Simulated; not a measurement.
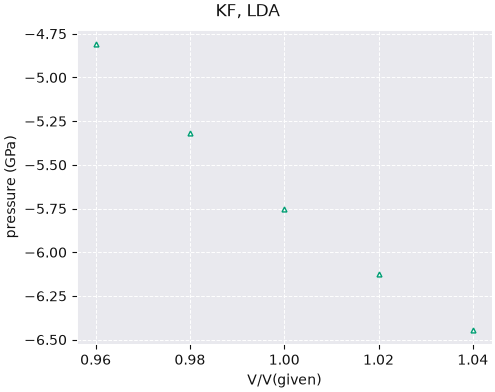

The plot gives the computed pressure against V/V(given) for KF, space group Pm-3m (No. 221).

Cell as given: a = 3.259 Å, b = 3.259 Å, c = 3.259 Å, α = 90.00°, β = 90.00°, γ = 90.00°; 2 atoms.

How it was computed, with an electronic-structure code: periodic Kohn-Sham DFT of a crystal at fixed atoms, scaled to the stated factor times the given cell; pressure positive in compression. Level: LDA.

```csv
setting,value
method,frozen-core PAW
relativity,scalar
k mesh,9×9×9
occupations,Fermi–Dirac
smearing width,0.02 eV
wave cutoff,420 eV
PAW set,soft_2
```

V(given) is 17.31 Å³/atom.

**What does the pressure do across the range?**

It falls from −4.808 GPa at V/V(given) 0.96 to −6.445 GPa at 1.04.

Keep in mind: PAW files made with PBE; the volumes run don't bracket the minimum of the energy, so any equilibrium value is extrapolated.

Cost: 5 timed runs behind this (inputs of 2 atoms) took 1.8 to 7 s of wall time each (median 1.8 s), on one thread (processor not recorded). The program was a development build.
